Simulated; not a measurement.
System: Ti$_{2}$AlN.

Input file:

```
crystal:
  lattice:
    - [2.98003105, 0.0, 0.0]
    - [-1.49001553, 2.5807826, 0.0]
    - [0.0, 0.0, 13.624403]
  atoms:
    - { symbol: Ti, position: [0.33333333, 0.66666667, 0.08584332] }
    - { symbol: Ti, position: [0.66666667, 0.33333333, 0.58584332] }
    - { symbol: Ti, position: [0.66666667, 0.33333333, 0.91415668] }
    - { symbol: Ti, position: [0.33333333, 0.66666667, 0.41415668] }
    - { symbol: Al, position: [0.33333333, 0.66666667, 0.75] }
    - { symbol: Al, position: [0.66666667, 0.33333333, 0.25] }
    - { symbol: "N", position: [0.0, 0.0, 0.0] }
    - { symbol: "N", position: [0.0, 0.0, 0.5] }
basis:
  ecutwfc: 420
kpoints:
  mp_grid: { grid: [12, 12, 4] }
hamiltonian:
  xc: pbe
scf:
  occupations: { method: gaussian, width: 0.1 }
output:
  forces: true
  stress: true
  eigenvalues: true
  write_density: true
  write_potential: true
  elf: true
  volumetric_format: npy
relax:
  adjacent_minimum: "off"
  f_tol: 0.01
  max_steps: 80
  cell: { stress_tol: 0.05 }
```

Run with:

```sh
dft run input.yaml --threads 1 --pin off --max-ram 2560MiB --backend cpu --events-out ev --progress --plain --runs-dir out
```

Below, planes, directions and counts refer to the conventional cell (a = 2.99 Å, b = 2.99 Å, c = 13.65 Å, α = 90.00°, β = 90.00°, γ = 120.00°).

The fields are those of the run's last geometry, not of the input's.

Space group P6₃/mmc; a structure taken from a database or generated by program, which may or may not match a known phase; computed without spin polarisation.

Method: DFT PBE, scalar-relativistic, plane waves, PAW.

### Predict the valence pseudo-density and electron localisation function between the atoms.

Ti–N (2.08 Å): the density is about 0.55 e/Å³ at the midpoint; the ELF peaks at about 0.80 in the valence shell of N, 0.7 Å from its nucleus, and is about 0.20 at the midpoint; no shared electron pair shows on this line.
Ti–Al (2.84 Å): ρ at the midpoint is about 0.21 e/Å³; the ELF is about 0.45 at the midpoint.
Ti–Ti (2.90 Å): the density is about 0.21 e/Å³ at the midpoint; the ELF is about 0.15 at the midpoint (no localised pair shows between them).

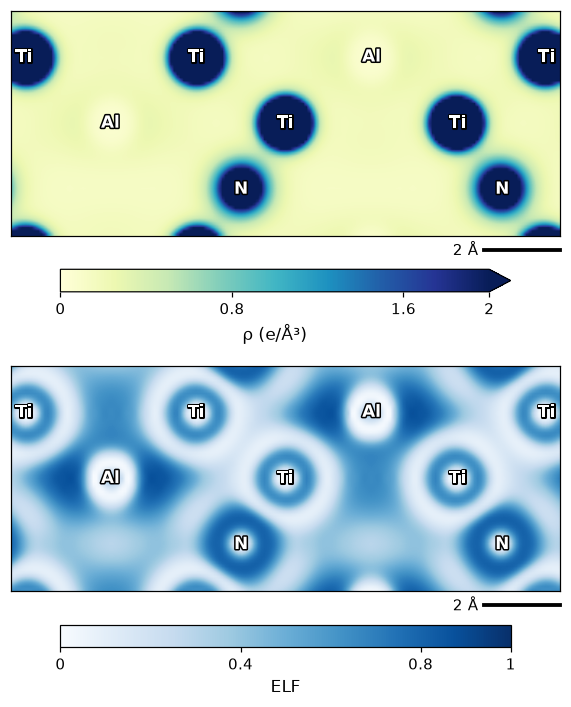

Computed valence pseudo-density and electron localisation function on the (110) plane of the conventional cell, in this order. 

In a PAW calculation such maps are meaningful between the atoms, not at the nuclei.

The PBE cell relaxation behind this (8 atoms in its input) took 80 s of wall time on one thread of Arm Neoverse V1, with a peak memory of 0.5 GiB. The host was shared with other jobs. The program was a development build.
